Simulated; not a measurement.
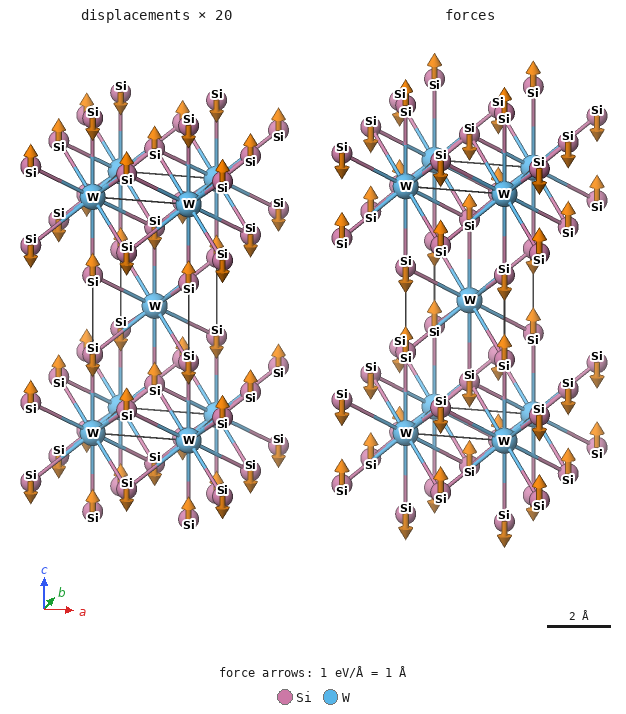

Left: a symmetric starting cell of Si₂W, with orange arrows for the displacements applied to it (without the part that the change of the cell carries along). Right: the displaced structure with the computed forces. Besides, the cell is strained by +4.5 % along c and +3.0 % across it (volume +10.8 %). A ball-and-stick model of the conventional cell (2 times the calculation's cell), seen slightly off an axis. Lengths and directions refer to the drawn axes.

Theory: DFT PBE, scalar-relativistic, plane waves, PAW. Set-up: plane-wave cutoff 420 eV; k-point mesh 18 × 18 × 18; occupations gaussian; smearing width 0.1 eV; no spin polarisation.

Describe the distortion and the response.

Answer. The Si atoms are displaced by 0.04 Å relative to the cell. No relaxation follows. The starting cell wasn't computed here and needn't be at equilibrium, so the pressure needn't be due to the change alone. The pressure is −17.4 GPa (not all of it need come from the change, since the unchanged cell can be under pressure at this level too). The principal stresses (compression positive) are −23.2 GPa along c and −14.5 GPa across it. The largest forces, 0.88 eV/Å, act on 2 Si atoms of the calculation's cell. The forces point straight back along the displacements (cosine −1.00). Some distances before and after: Si–W 2.625 → 2.703 to 2.733 Å. The space group stays I4/mmm (No. 139).

The PBE single point behind this (3 atoms in its input) took 14 s (wall time) on one thread (processor not recorded). The program was a development build.
